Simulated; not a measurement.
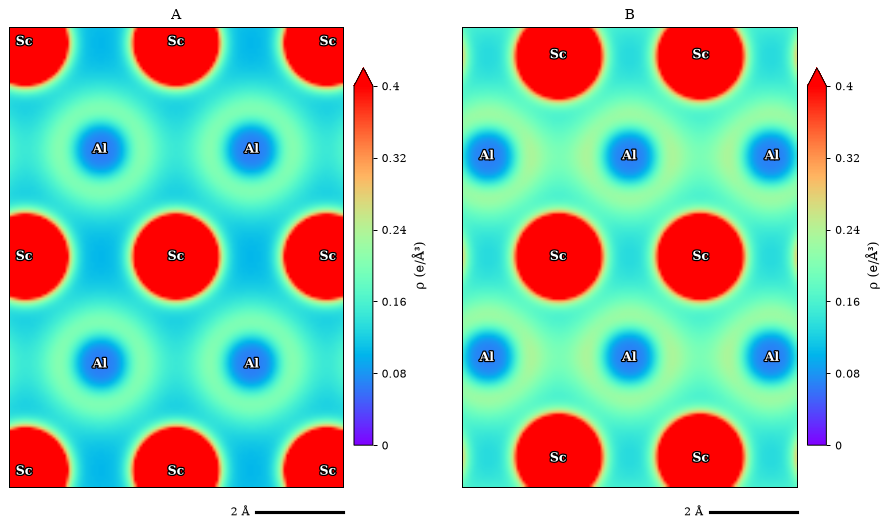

ScAl. The valence pseudo-density of two cells that differ in size, on the (110) plane of each (indices in the axes of the calculation cell), at one length scale and on one colour scale; one has 17.6 and the other 21.2 Å³ an atom.

Computed with DFT PBE, scalar-relativistic, plane waves, PAW.

In a PAW calculation such maps are meaningful between the atoms, not at the nuclei.

The larger cell:

```
Sc Al
1.0
     3.48818    0.00000    0.00000
     0.00000    3.48818    0.00000
     0.00000    0.00000    3.48818
Sc Al
1 1
Cartesian
  1.7441 1.7441 1.7441
  0.0000 0.0000 0.0000
```

The smaller cell: a = 3.275 Å, b = 3.275 Å, c = 3.275 Å, α = 90.00°, β = 90.00°, γ = 90.00°.

Which panel shows the smaller cell, and what does the compression change?

Panel B is the smaller cell, by 17 % in volume. From the larger cell to the smaller, the shortest Sc–Al contact goes from 3.02 to 2.84 Å, and the density at its midpoint from 0.14 to 0.18 e/Å³; the pressure goes from −6 to 9 GPa.

Time and hardware: of two timed runs behind this (PBE single point; inputs of 2 atoms), the shorter took 2.5 s of wall time and the longer 2.9 s, on one thread of Intel Xeon Platinum 8259CL (Skylake/Cascade Lake). The hosts were shared, and the program was a development build.
